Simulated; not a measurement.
## A series of single points on Ta2N

System: Ta2N (C2/m, 3 atoms in the cell).
Method: DFT r2SCAN, scalar-relativistic, plane waves, PAW, no spin polarisation.

The 6 runs differ only in the geometry, by a strain of the cell at fixed fractional positions. Against run 4, the strain is εyy = η. The structure derives from a Materials Project entry.

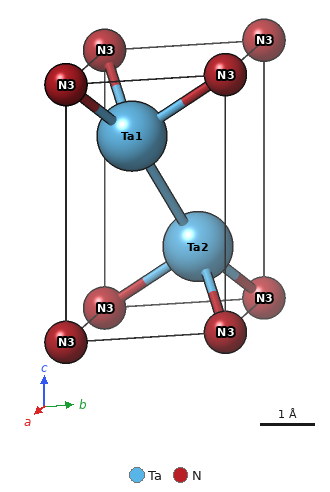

Figure 1. The structure of run 4 (ball-and-stick view of the cell of the calculation, seen slightly off an axis; atoms are numbered from 1 in the order of the input). An atom can appear more than once, as a periodic image.

### Input of run 4
```yaml
crystal:
  lattice:
    - [3.0732975851, 0.0, 0.0]
    - [-1.5366487925, 2.674861551, 0.0]
    - [0.0, 0.0, 4.8954311604]
  atoms:
    - { symbol: Ta, position: [0.6666666667, 0.3333333333, 0.7429737799] }
    - { symbol: Ta, position: [0.3333333333, 0.6666666667, 0.2570262201] }
    - { symbol: "N", position: [0.0, 0.0, 0.0] }
basis:
  ecutwfc: 500
kpoints:
  mp_grid: { grid: [18, 18, 10] }
hamiltonian:
  xc: r2scan
scf:
  occupations: { method: gaussian, width: 0.15 }
output:
  forces: true
  stress: true
  eigenvalues: true
```

Command:
```bash
dft run input.yaml --threads 1 --pin off --max-ram 2560MiB --backend cpu --events-out ev --progress --plain --runs-dir out
```

Run 3 differs from it as follows:
```diff
-    - [-1.5366487925, 2.674861551, 0.0]
+    - [-1.5366487925, 2.6349382443, 0.0]
```

### Results, with one run withheld

| run | strain parameter η (%) | free energy per atom, from the lowest run given (meV) | pressure (GPa) |
| --- | --- | --- | --- |
| 1 | −2.4876 | 7.98 | 6.43 |
| 2 | −1.9900 | 4.22 | 4.74 |
| 3 | −1.4925 | ? | ? |
| 4 | 0.0000 | 0.00 | −1.46 |
| 5 | 0.9950 | 3.90 | −4.26 |
| 6 | 1.4925 | 7.23 | −5.59 |

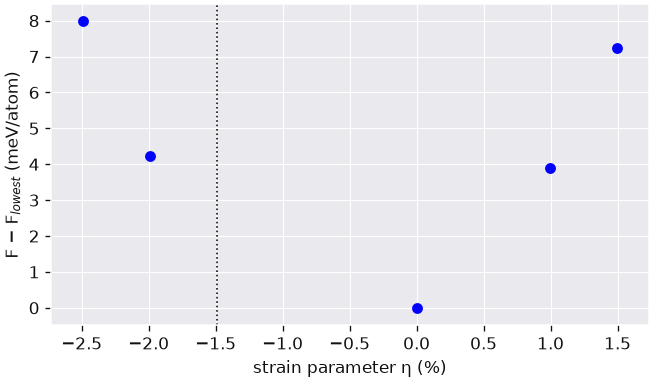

Figure 2. Free energy per atom of the runs given; the dotted line marks run 3.

Estimate the energy of run 3 from the others.

A cubic polynomial in the coordinate, fitted to the 5 runs given, misses them by under 0.01 meV per atom. With x = η + 0.3980, it reads F = −0.47876 + 0.40252 x + 2.0323 x² − 0.046688 x³ (meV per atom). At run 3 it gives 1.58 meV per atom, and the run itself gives 1.57. The fit has its minimum at η = −0.4967 %.

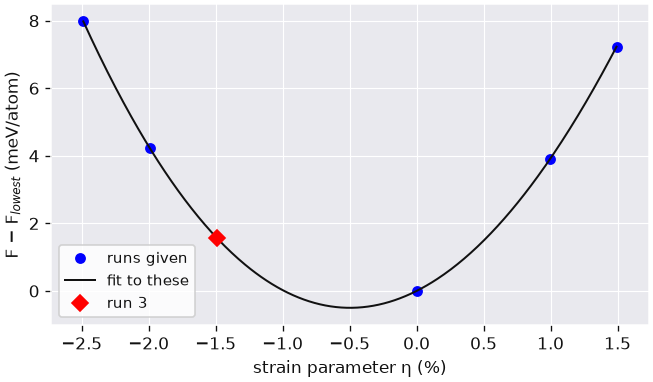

Figure 3. The fit and the withheld run.

### Output, shortened to warnings, some set-up lines, iterations and results (run 3)
```
Basis set: ecut = 500 eV, 1005 PW (Γ), exchange–correlation on 96×96×144 points (64 copies of the dense FFT grid, shifted against one another)
Symmetry: 4 space group operations
k-points: 866 of 3240
Initial density: superposition of atomic densities (neutral atoms: chi_scale 0, normalization atom), corrected by the library's trained network
[...]
SCF iter   1: F=—  HF=-20276.107015 eV  |F-HF|=—  |Δ(HF+E_count)|=         —  Δρ=8.39e-3  dr2=1.67e-2  dr2_τ=1.57e-1  ethr=1.77e-3  ⟨swp⟩=5.2  Hψ=80512  notcnv=0
SCF iter   2: F=—  HF=-20276.188404 eV  |F-HF|=—  |Δ(HF+E_count)|=   8.14e-2  Δρ=6.24e-3  dr2=1.19e-2  dr2_τ=5.72e-4  ethr=5.37e-5  ⟨swp⟩=2.4  Hψ=33717  notcnv=0
SCF iter   3: F=—  HF=-20276.190367 eV  |F-HF|=—  |Δ(HF+E_count)|=   1.96e-3  Δρ=4.36e-3  dr2=7.15e-3  dr2_τ=1.65e-3  ethr=3.85e-5  ⟨swp⟩=2.0  Hψ=23577  notcnv=0
SCF iter   4: F=—  HF=-20276.189318 eV  |F-HF|=—  |Δ(HF+E_count)|=   1.05e-3  Δρ=2.00e-3  dr2=1.60e-3  dr2_τ=1.11e-4  ethr=2.31e-5  ⟨swp⟩=2.0  Hψ=20311  notcnv=0
SCF iter   5: F=—  HF=-20276.189082 eV  |F-HF|=—  |Δ(HF+E_count)|=   2.36e-4  Δρ=2.41e-4  dr2=2.33e-5  dr2_τ=1.09e-6  ethr=5.16e-6  ⟨swp⟩=2.0  Hψ=22904  notcnv=0
SCF iter   6: F=—  HF=-20276.189096 eV  |F-HF|=—  |Δ(HF+E_count)|=   1.33e-5  Δρ=6.61e-5  dr2=1.98e-6  dr2_τ=9.12e-8  ethr=7.52e-8  ⟨swp⟩=2.0  Hψ=23668  notcnv=0  defer=6
SCF iter   7: F=—  HF=-20276.189096 eV  |F-HF|=—  |Δ(HF+E_count)|=   2.85e-7  Δρ=2.79e-5  dr2=3.17e-7  dr2_τ=1.84e-8  ethr=6.40e-9  ⟨swp⟩=2.0  Hψ=23625  notcnv=0  defer=6
SCF iter   8: F=-20276.189096 eV  HF=-20276.189096 eV  |F-HF|=1.05e-8  |Δ(HF+E_count)|=   1.54e-8  Δρ=8.59e-6  dr2=2.83e-8  dr2_τ=1.92e-9  ethr=3.23e-10  ⟨swp⟩=6.4  Hψ=63832  …
SCF 1 converged in 8 iterations: F = -20276.189096 eV  dr2 = 2.83e-8
SCF converged after 8 iterations
Free energy (F): -20276.189096 eV
Harris-Foulkes:  -20276.189096 eV  (|F-HF|=1.05e-8)
Internal energy: -20276.176224 eV  (E = F + TS)
E sigma→0 (E₀):  -20276.182660 eV
Entropy (-TS):   -0.012872 eV (-4.291 meV/atom)
Fermi energy:    20.267005 eV
--- Per-component energies (eV) ---
  E_band       = -189.504281
  E_kinetic    = 869.480620
  E_local      = -1205.058751  (includes V_loc(G=0)·N_el)
  E_nonlocal   = 73.883994
  E_hartree    = 418.636811
  E_xc         = -470.511295
  E_vxc        = -530.946917  (∫ρ·V_xc dr)
  E_paw        = -16975.249657  (= ΣΔE_a)
  E_vpaw       = -261.152942  (= ΣTr[D̂ρ^β])
  E_aug_tail   = 0.000195  (compensation charges beyond the density's cutoff)
  E_vtau       = 27.016240  (kinetic-family band-sum trace: ∫τ·v_τ [+ j·A + Jᵃ·Aᵃ] dr)
  E_ewald      = -2985.816015
  E_core_change = -1.542125  (= ΣΔE_core)
  E_smearing   = -0.012872  (= −TS)
  E_closure    = 0.000000  (closes the sum)
  Σ components = -20276.189096   (vs F -20276.189096, Δ=0.00e0)
--- Forces (eV/Å), atoms counted from 1 ---
  atom   1  Ta    -0.00000000    -0.01401166    -0.08692302
  atom   2  Ta     0.00000000     0.01401166     0.08692302
  atom   3  N     -0.00000000     0.00000000     0.00000000
  max |Σ_I F_I| component: 3.94e-31 eV/Å
--- Stress (GPa, compression-positive) ---
        1.835953       0.000000       0.000000
        0.000000       5.031420       0.631763
        0.000000       0.631763       2.472946
  P = ⅓ Tr σ = 3.1134 GPa (31.134 kbar)
```

Notes: Spin–orbit coupling is left out, which matters for Ta. The cell holds an odd number of electrons but the run has no spin polarisation.

Time and hardware: 6 timed runs behind this (r2SCAN single point; inputs of 3 atoms) needed 2.2 to 2.9 min of wall time each (median 2.3 min), on one thread of Intel Xeon at 2.5 GHz (Skylake/Cascade Lake). The hosts were shared, so the times are rough. The program was a development build.
